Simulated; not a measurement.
## What a change does: single-point calculation on TiAl3

System: TiAl3 (Pmm2, 4 atoms in the cell).
Method of run 1: Kohn-Sham DFT of a periodic cell, LDA, built-in PAW, no spin polarisation.

The structure derives from a Materials Project entry. Text and figures count atoms from 1; the logs count them from 0 in places.

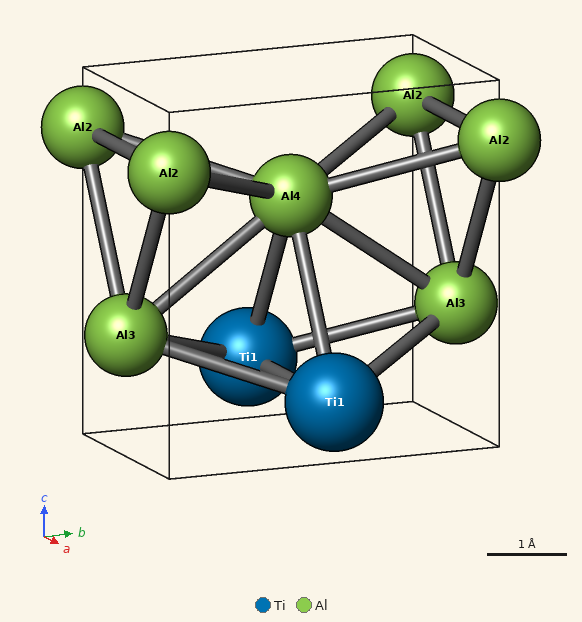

**Figure 1.** The structure (ball-and-stick view of the cell of the calculation, seen slightly off an axis; atoms are numbered from 1 in the order of the input). An atom can appear more than once, as a periodic image.

Input, run 1:
```yaml
crystal:
  lattice:
    - [2.7817081424, 0.0, 0.0]
    - [0.0, 4.5857011856, 0.0]
    - [0.0, 0.0, 4.8006987856]
  atoms:
    - { symbol: Ti, position: [0.0, 0.5, 0.165916] }
    - { symbol: Al, position: [0.0, 0.0, 0.8359] }
    - { symbol: Al, position: [0.5, 0.0, 0.330912] }
    - { symbol: Al, position: [0.5, 0.5, 0.667271] }
hamiltonian:
  xc: lda
  pseudopotentials: { kind: paw }
kpoints:
  mp_grid: { grid: [9, 6, 6] }
scf:
  occupations: { method: fermi_dirac, width: 0.05 }
output:
  forces: true
  stress: true
  eigenvalues: true
```

Launched with:
```bash
dft run input.yaml --threads 2 --pin off --max-ram 5632MiB --backend cpu --events-out ev --progress --plain --runs-dir out
```

Hardware: 2 threads of Arm Neoverse V2, 24 GiB of memory available, shared host.

Output, shortened to warnings, some set-up lines, iterations and results (run 1):
```
Basis set: ecut = 420 eV, 1187 PW (Γ)
Symmetry: 4 space group operations
k-points: 80 of 324 (time reversal used)
Initial density: superposition of atomic densities (neutral atoms: chi_scale 0, normalization atom), corrected by the library's trained network
[...]
SCF iter   1: F=—  HF=-3989.949032 eV  |F-HF|=—  |Δ(HF+E_count)|=         —  Δρ=5.06e-3  dr2=2.40e-2  ethr=1.77e-3  ⟨swp⟩=6.0  Hψ=7229  notcnv=0
SCF iter   2: F=—  HF=-3989.945110 eV  |F-HF|=—  |Δ(HF+E_count)|=   3.92e-3  Δρ=3.06e-3  dr2=8.32e-3  ethr=1.15e-4  ⟨swp⟩=1.0  Hψ=1840  notcnv=0
SCF iter   3: F=—  HF=-3989.942911 eV  |F-HF|=—  |Δ(HF+E_count)|=   2.20e-3  Δρ=3.49e-4  dr2=9.75e-5  ethr=3.96e-5  ⟨swp⟩=2.4  Hψ=1653  notcnv=0
SCF iter   4: F=—  HF=-3989.942871 eV  |F-HF|=—  |Δ(HF+E_count)|=   3.95e-5  Δρ=8.82e-5  dr2=6.06e-6  ethr=4.64e-7  ⟨swp⟩=2.5  Hψ=1674  notcnv=0
SCF iter   5: F=—  HF=-3989.942869 eV  |F-HF|=—  |Δ(HF+E_count)|=   1.94e-6  Δρ=1.78e-5  dr2=1.82e-7  ethr=2.88e-8  ⟨swp⟩=2.2  Hψ=1685  notcnv=0
SCF iter   6: F=-3989.942869 eV  HF=-3989.942869 eV  |F-HF|=6.90e-9  |Δ(HF+E_count)|=   7.51e-8  Δρ=3.90e-6  dr2=8.41e-9  ethr=4.76e-10  ⟨swp⟩=5.0  Hψ=5124  notcnv=0
SCF 1 converged in 6 iterations: F = -3989.942869 eV  dr2 = 8.41e-9
SCF converged after 6 iterations
Free energy (F): -3989.942869 eV
Harris-Foulkes:  -3989.942869 eV  (|F-HF|=6.90e-9)
Internal energy: -3989.921739 eV  (E = F + TS)
E sigma→0 (E₀):  -3989.932304 eV
Entropy (-TS):   -0.021131 eV (-5.283 meV/atom)
Fermi energy:    9.821756 eV
--- Per-component energies (eV) ---
  E_band       = -144.397195
  E_kinetic    = 346.545910
  E_local      = -1269.881985  (includes V_loc(G=0)·N_el)
  E_nonlocal   = 46.385789
  E_hartree    = 565.035514
  E_xc         = -216.963882
  E_vxc        = -212.441961  (∫ρ·V_xc dr)
  E_paw        = -2330.018243  (= ΣΔE_a)
  E_vpaw       = -185.078493  (= ΣTr[D̂ρ^β])
  E_aug_tail   = 0.000093  (compensation charges beyond the density's cutoff)
  E_ewald      = -1131.518035
  E_core_change = 0.493100  (= ΣΔE_core)
  E_smearing   = -0.021131  (= −TS)
  E_closure    = -0.000000  (closes the sum)
  Σ components = -3989.942869   (vs F -3989.942869, Δ=0.00e0)
--- Forces (eV/Å), atoms counted from 1 ---
  atom   1  Ti     0.00000000     0.00000000    -0.02817208
  atom   2  Al     0.00000000     0.00000000     0.06337379
  atom   3  Al     0.00000000     0.00000000     0.00037166
  atom   4  Al     0.00000000     0.00000000    -0.03559282
  max |Σ_I F_I| component: 1.94e-5 eV/Å
--- Stress (GPa, compression-positive) ---
       -1.166152       0.000000       0.000000
        0.000000       2.294576       0.000000
        0.000000       0.000000       2.312997
  P = ⅓ Tr σ = 1.1471 GPa (11.471 kbar)
```

The input of run 2 differs as follows (lines with − go, lines with + come):
```diff
-    - [2.7817081424, 0.0, 0.0]
-    - [0.0, 4.5857011856, 0.0]
-    - [0.0, 0.0, 4.8006987856]
+    - [2.8770454564, 0.0, 0.0]
+    - [0.0, 4.7428666434, 0.0]
+    - [0.0, 0.0, 4.965232843]
```

Predict how the results change.

With the same functional and potentials, run 2 lies 40.1 meV per atom higher. The pressure goes from 1.15 to −8.20 GPa. The largest force goes from 0.063 to 0.100 eV/Å. The volume per atom goes from 15.31 to 16.94 Å³. The number of SCF iterations is the same. The plane waves at Γ go from 1187 to 1331.

Output, shortened to warnings, some set-up lines, iterations and results (run 2):
```
Basis set: ecut = 420 eV, 1331 PW (Γ)
Symmetry: 4 space group operations
k-points: 80 of 324 (time reversal used)
Initial density: superposition of atomic densities (neutral atoms: chi_scale 0, normalization atom), corrected by the library's trained network
[...]
SCF iter   1: F=—  HF=-3989.789151 eV  |F-HF|=—  |Δ(HF+E_count)|=         —  Δρ=5.12e-3  dr2=3.45e-2  ethr=1.77e-3  ⟨swp⟩=6.1  Hψ=7277  notcnv=0
SCF iter   2: F=—  HF=-3989.784668 eV  |F-HF|=—  |Δ(HF+E_count)|=   4.48e-3  Δρ=2.99e-3  dr2=1.04e-2  ethr=1.64e-4  ⟨swp⟩=1.0  Hψ=1840  notcnv=0
SCF iter   3: F=—  HF=-3989.782405 eV  |F-HF|=—  |Δ(HF+E_count)|=   2.26e-3  Δρ=4.23e-4  dr2=1.77e-4  ethr=4.95e-5  ⟨swp⟩=2.4  Hψ=1588  notcnv=0
SCF iter   4: F=—  HF=-3989.782344 eV  |F-HF|=—  |Δ(HF+E_count)|=   6.03e-5  Δρ=9.85e-5  dr2=9.16e-6  ethr=8.42e-7  ⟨swp⟩=2.5  Hψ=1645  notcnv=0
SCF iter   5: F=—  HF=-3989.782338 eV  |F-HF|=—  |Δ(HF+E_count)|=   6.02e-6  Δρ=1.93e-5  dr2=2.09e-7  ethr=4.36e-8  ⟨swp⟩=2.3  Hψ=1692  notcnv=0
SCF iter   6: F=-3989.782338 eV  HF=-3989.782338 eV  |F-HF|=7.57e-9  |Δ(HF+E_count)|=   7.00e-8  Δρ=4.71e-6  dr2=9.45e-9  ethr=4.76e-10  ⟨swp⟩=5.0  Hψ=5041  notcnv=0
SCF 1 converged in 6 iterations: F = -3989.782338 eV  dr2 = 9.45e-9
SCF converged after 6 iterations
Free energy (F): -3989.782338 eV
Harris-Foulkes:  -3989.782338 eV  (|F-HF|=7.57e-9)
Internal energy: -3989.759511 eV  (E = F + TS)
E sigma→0 (E₀):  -3989.770924 eV
Entropy (-TS):   -0.022828 eV (-5.707 meV/atom)
Fermi energy:    8.660048 eV
--- Per-component energies (eV) ---
  E_band       = -168.415929
  E_kinetic    = 339.258842
  E_local      = -1315.386659  (includes V_loc(G=0)·N_el)
  E_nonlocal   = 45.401182
  E_hartree    = 577.384378
  E_xc         = -213.896248
  E_vxc        = -208.551887  (∫ρ·V_xc dr)
  E_paw        = -2328.991532  (= ΣΔE_a)
  E_vpaw       = -183.907796  (= ΣTr[D̂ρ^β])
  E_aug_tail   = 0.000089  (compensation charges beyond the density's cutoff)
  E_ewald      = -1094.022662
  E_core_change = 0.493100  (= ΣΔE_core)
  E_smearing   = -0.022828  (= −TS)
  E_closure    = 0.000000  (closes the sum)
  Σ components = -3989.782338   (vs F -3989.782338, Δ=0.00e0)
--- Forces (eV/Å), atoms counted from 1 ---
  atom   1  Ti     0.00000000     0.00000000    -0.07044242
  atom   2  Al     0.00000000     0.00000000     0.10005255
  atom   3  Al     0.00000000     0.00000000    -0.04465817
  atom   4  Al     0.00000000     0.00000000     0.01503303
  max |Σ_I F_I| component: 1.50e-5 eV/Å
--- Stress (GPa, compression-positive) ---
      -10.121582       0.000000       0.000000
        0.000000      -6.910021       0.000000
        0.000000       0.000000      -7.567955
  P = ⅓ Tr σ = -8.1999 GPa (-81.999 kbar)
```

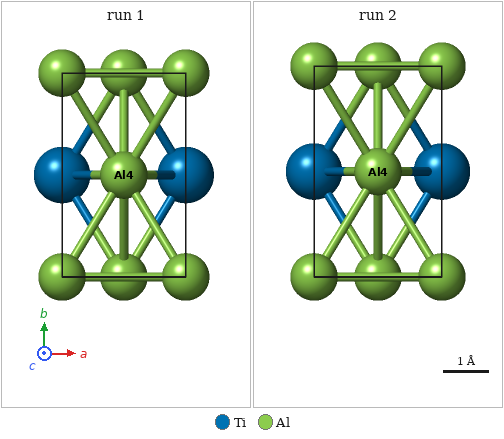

**Figure 2.** The two input geometries at one scale (ball-and-stick view of the cell of the calculation, along the c axis). The atoms keep their places relative to the cell (all moves are under 0.005 Å). The volume changes by +10.6 %, with a 2.782 → 2.877 Å (+3.4 %), b 4.586 → 4.743 Å (+3.4 %), c 4.801 → 4.965 Å (+3.4 %). Among the contacts that change: Al–Al 2.801 → 2.897 Å, Al–Ti 2.796 → 2.892 Å, Al–Al 2.782 → 2.877 Å, Ti–Ti 2.782 → 2.877 Å.

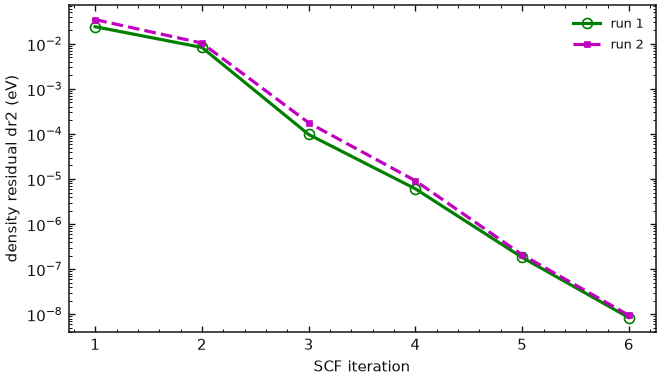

**Figure 3.** Convergence of the two runs: density residual dr2 against the SCF iteration. Run 1 takes 6 iterations in all, and run 2 takes 6.

The two runs side by side:

| quantity | run 1 | run 2 |
| --- | --- | --- |
| outcome | converged | converged |
| free energy per atom (eV) | −997.4857 | −997.4456 |
| energy per atom, smearing taken to zero (eV) | −997.4831 | −997.4427 |
| gap on the mesh (eV) | 0.00 | 0.00 |
| pressure (GPa) | 1.15 | −8.20 |
| volume per atom (Å³) | 15.31 | 16.94 |
| largest force (eV/Å) | 0.063 | 0.100 |
| SCF iterations | 6 | 6 |
| irreducible k-points | 80 | 80 |
| plane waves at Γ | 1187 | 1331 |
| wall time (shared host) | 2.7 s | 2.9 s |

For run 2: The cell is under a tension of 8.2 GPa at this level, so it is not at its volume of zero pressure.
